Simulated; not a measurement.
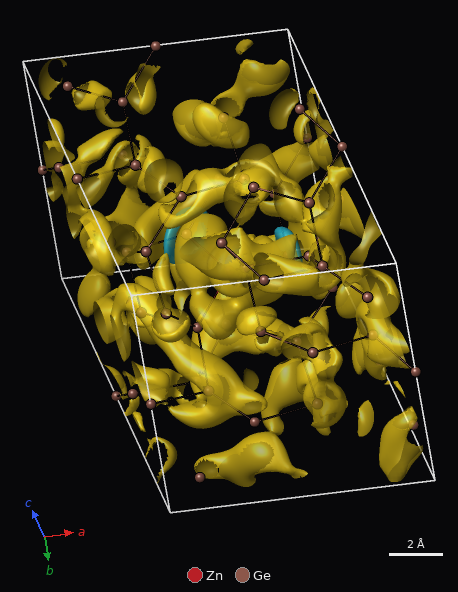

*Zn on a germanium site in Ge (48-site supercell, charge −1 at the neutral defect's positions). Change of density from the neutral defect, for each electron added, positive where density is gained: yellow surfaces at +0.0015 and cyan ones at −0.0015 1/Å³, in the supercell (defect at the centre) seen at an oblique angle (the regions close to the nuclei are left out). Cores are masked to 0.8 Å (Zn) and 0.8 Å (Ge).*

Host space group P4_32_12; k mesh 2×2×2, Gaussian smearing of 0.05 eV; spin-polarised; the charge is compensated by a uniform background, with no correction for the cell's size. The defect started at one place with small seeded moments; other sites and spin states weren't tried.

Level of theory: DFT PBE, scalar-relativistic, plane waves, PAW.

In a PAW calculation such maps are meaningful between the atoms, not at the nuclei.

**Where does the charge come from or go?**

The map is the change of the whole density, so it holds the host's screening as well as the carrier: under 10 % of it stands above the even share that like atoms far from the site hold, and about 15 % lies on the five atoms within 2.6 Å of the site, out of 48. Shares are sums over atomic cells sized by the Bader volumes. Neither charge state keeps a moment in this calculation; in the one with an odd electron count both spins share partly filled bands, which isn't shown to be the ground state. The charged cell has no gap at its Fermi level and the moment changes by less than the charge: the charge is exchanged largely with partly filled bands or levels, so in this small cell it isn't a clean charge state of the defect, whatever the isolated defect does. The neutral cell has no gap at its Fermi level: its highest electrons sit in a partly filled band, so moments needn't be whole; PBE's narrow gaps, its spreading of carriers and the small cell can add to this.

Run times: 4 min (charged defect), 15 s (perfect supercell) and 3.8 min (neutral defect), on 8 threads of Intel(R) Xeon(R) Platinum 8259CL CPU @ 2.50GHz (Skylake/Cascade Lake), on a shared host.
